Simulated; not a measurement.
System: GaAs, space group P6_3mc (No. 186).

Structure:
```yaml
crystal:
  lattice:
    - [3.99359, 0.00000, 0.00000]
    - [-1.99680, 3.45855, 0.00000]
    - [0.00000, 0.00000, 6.58611]
  atoms:
    - { symbol: As, position: [0.66667, 0.33333, 0.87402] }
    - { symbol: As, position: [0.33333, 0.66667, 0.37402] }
    - { symbol: Ga, position: [0.66667, 0.33333, 0.49998] }
    - { symbol: Ga, position: [0.33333, 0.66667, 0.99998] }
```

How it was computed, with an electronic-structure code: plane-wave DFT, no spin polarisation; elastic constants in Voigt order on the axes of the given cell. Level: PBE.

```tsv
setting	value
k mesh	6×6×3
occupations	fixed
potentials	built-in PAW
wave cutoff	420 eV
density cutoff	1680 eV
program settings	xc grid level 2, xc grid task forces
```

What does the calculation give for the Young's modulus as a surface whose radius and colour give its value in each direction?

Over all directions E runs from 93 to 147 GPa, a ratio of 1.59. E is 114 GPa along x, 114 GPa along y and 147 GPa along z, and 93 GPa along the body diagonal x + y + z. The Hill averages are K = 74 GPa and G = 42 GPa; K/G = 1.76.

Stiffness matrix C (GPa), Voigt order:
```
       xx     yy     zz    yz    xz    xy
xx  135.8   50.3   32.9   0.0   0.0   0.0
yy   50.3  135.8   32.9   0.0   0.0   0.0
zz   32.9   32.9  158.7   0.0   0.0   0.0
yz    0.0    0.0    0.0  33.7   0.0   0.0
xz    0.0    0.0    0.0   0.0  33.7   0.0
xy    0.0    0.0    0.0   0.0   0.0  42.7
```

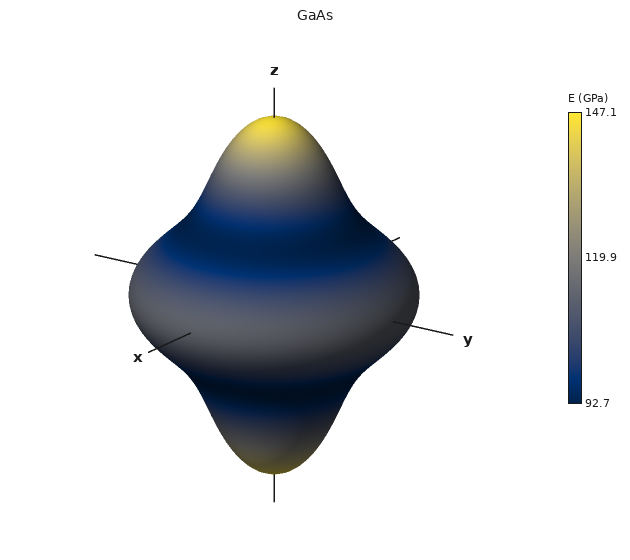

The PBE elastic-constant run behind this (4 atoms in its input) took 3 min (wall time) on 2 threads of Intel Xeon at 2.5 GHz (Skylake/Cascade Lake), with a peak memory of 0.43 GiB. Launch command: `dft run input.yaml --threads 2 --pin off --max-ram 5632MiB --backend cpu --events-out ev --progress --plain --runs-dir out`. The host was shared, and the program was a development build.
